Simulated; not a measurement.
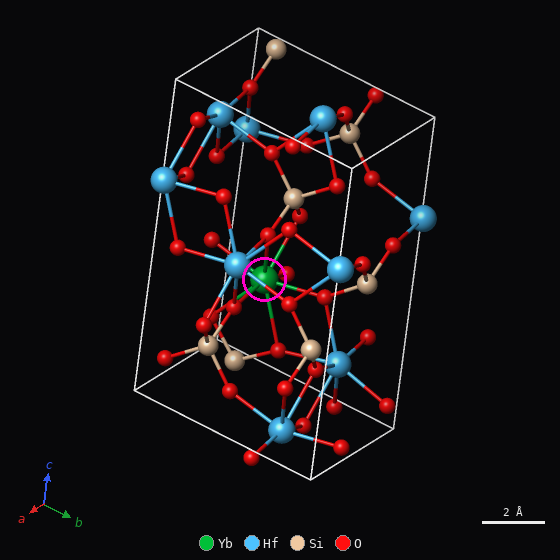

View slightly off an axis, drawn as a ball-and-stick model. The frame is the supercell; atoms at its boundary are shown with their periodic copies. The host is HfSiO4, in a cell of 36 sites, and the cell is neutral. A ring marks the defect's site.

### What kind of defect was put in?

Ytterbium on a hafnium site (a substitutional impurity). It is bonded to eight O at about 2.2 to 2.4 Å. Not all metal-metal contacts are counted.

The atoms were relaxed in the host's cell with DFT PBE+U, scalar-relativistic, plane waves, PAW.

Run time: the PBE+U relaxation behind this (36 atoms in its input) took 2.9 min on 8 threads of Arm Neoverse V2, with a peak memory of 3.4 GiB. The machine was shared with other jobs. The program was a development build.
